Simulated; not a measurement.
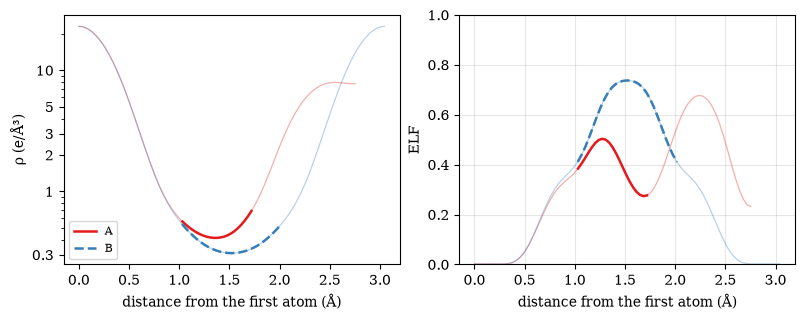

The picture shows: Sb$_{2}$Os. Valence electron density and ELF along straight lines between neighbouring atoms. Thin, pale parts lie inside the atomic spheres.

Space group Pnnm; a cell that goes back to a database of computed crystals (as listed there, or changed since), not necessarily the ambient phase; started from the database structure prototype, which need not be the ambient phase; changed on purpose from its base cell (hydrostatic strain +4.0%); computed pressure about −10 GPa in this cell; computed without spin polarisation.

Level of theory: DFT, PBE, plane waves, PAW.

The density is the valence pseudo-density of a PAW calculation; it isn't the true density close to the nuclei.

### Which curve belongs to which contact (Sb–Os and Sb–Sb)? The first atom named is at distance zero.

Curve A: Sb–Os (2.75 Å): ρ at the midpoint is about 0.41 e/Å³; the ELF reaches about 0.50 near the midpoint. Curve B: Sb–Sb (3.04 Å): ρ at the midpoint is about 0.31 e/Å³; the ELF peaks at about 0.75 between the atoms.

Time and hardware: the PBE single point behind this (6 atoms in its input) took 7 s on 4 threads of Arm Neoverse V2, with a peak memory of 0.63 GiB. The command was `dft run input.yaml --threads 4 --pin off --max-ram 4608MiB --backend cpu --events-out ev --progress --plain --runs-dir out`. The host was shared, and the program was a development build.
